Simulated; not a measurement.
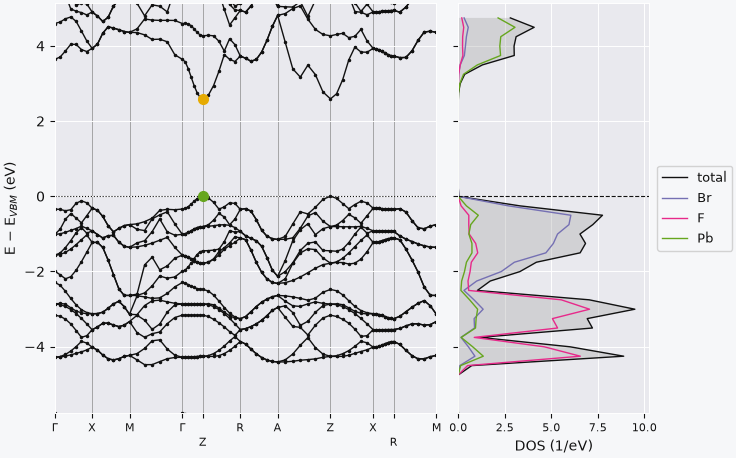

Band structure and density of states of PbBrF, space group P4/nmm, 6 atoms in the cell. Method: DFT with PBE, PAW plane waves, no spin polarisation, 6×6×4 k mesh, 420 eV cutoff. Energies are counted from the top of the valence band. The path runs straight from each named point to the next. The partial curves are projected on Löwdin-orthogonalised atomic shells.

The material is gapped. The gap along this path is 2.59 eV and direct: both edges lie at Z. The top valence level at Z is a single band, not degenerate (spin aside). The top valence band spans 1.2 eV and the lowest conduction band 2.2 eV. The direct gaps are 2.59 eV at Z, 3.98 eV at Γ and 5.11 eV at M.

Spin-orbit coupling is left out, which matters for Pb.

Timing: the run behind this (6 atoms in its input) needed 67 s (wall time) on one thread (processor not recorded). The program was a development build.
